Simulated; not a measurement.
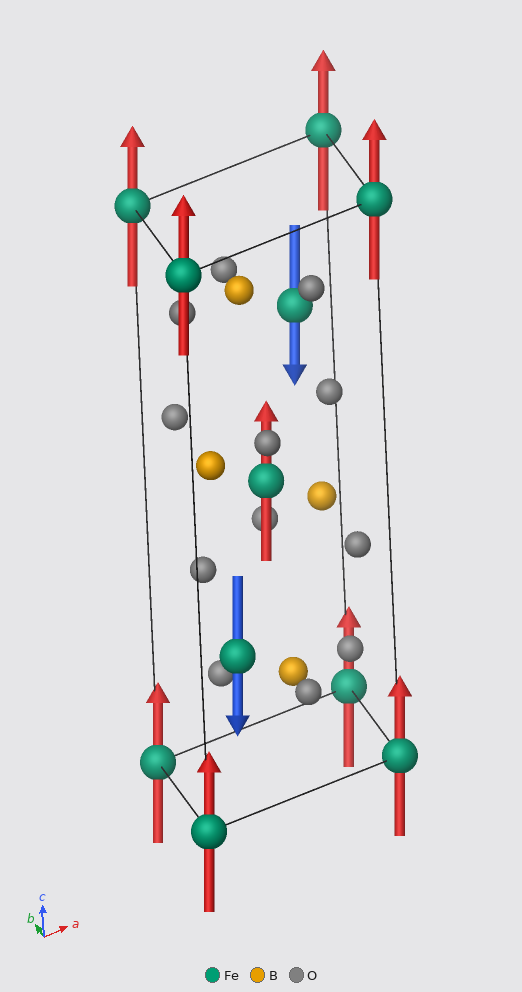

We look at a spheres-only model of the crystal slightly off an axis. The wireframe shows the cell (the run's own, in a reduced setting). Arrows are the site magnetic moments above 0.25 μB (those induced on non-metal atoms are left out); longer means larger, and red and blue are up and down (without spin-orbit coupling the axis itself is arbitrary).

This is the lowest state found for FeBO₃. Calculation details: DFT, PAW plane waves, PBE+U; a cutoff energy of 420 eV, k-points about 0.31 Å⁻¹ apart, Fermi-Dirac smearing of 0.1 eV, U_eff = 5.64 eV on Fe d, collinear spins.

Q: Characterise the magnetic order.

A: Antiferromagnetic (within this cell). Site moments: 2 Fe +4.0 μB and 2 Fe −4.0 μB. The net spin moment of the whole cell is 0.0 μB.

Where the cell comes from: a structure as deposited in the Crystallography Open Database, scaled to 103.8 % of the listed volume. No relaxation was applied. The program was used for an electronic-structure calculation on it.

The run behind this (20 atoms in its input) needed 74 s (wall time) on 4 threads (processor not recorded). The program was a development build.
